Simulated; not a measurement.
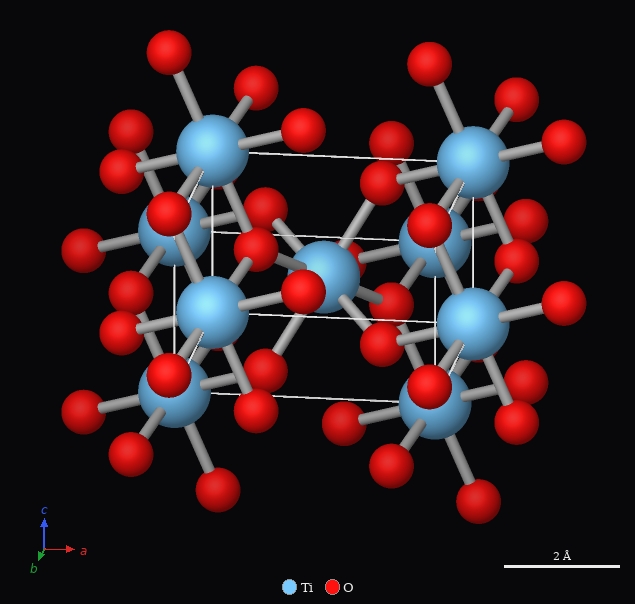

View from a general direction, drawn as a ball-and-stick model. Atoms at the boundary of the conventional unit cell (the box) are drawn once for each face, edge or corner they touch. Some atoms of the next cells are drawn as well.

- The solid is TiO2.
- Its lattice is primitive tetragonal, its space group P4_2/mnm (No. 136).
- Among the common structure types it is rutile.
- Counting shared atoms by their share gives 2 Ti, 4 O, or 6 atoms.
- About every Ti there are six O in a distorted octahedral arrangement at about 2.0 Å. The coordination shell of O holds three Ti at about 2.0 Å. Some metal-metal contacts may not be counted.
- The bonds build a three-dimensional framework.

Origin of the cell: a structure listed in the Materials Project. Earlier steps of the study, as a rule a relaxation of our own, may have changed the cell and positions, so they can lie some per cent off the listed ones. The program was used for an electronic-structure calculation on it.

At this level of theory the run's own cell isn't at rest (compressed, at 8 GPa), so its distances can differ from those at equilibrium, the more so the softer the solid.

Time and hardware: a run of the PBE+U single point behind this (6 atoms in its input) took 16 s of wall time on one thread of AMD EPYC 7R43 (Zen 3), with a peak memory of 0.46 GiB. Launch command: `dft run input.yaml --threads 1 --pin off --max-ram 2560MiB --backend cpu --events-out ev --progress --plain --runs-dir out`. The host was shared with other jobs. The program was a development build.
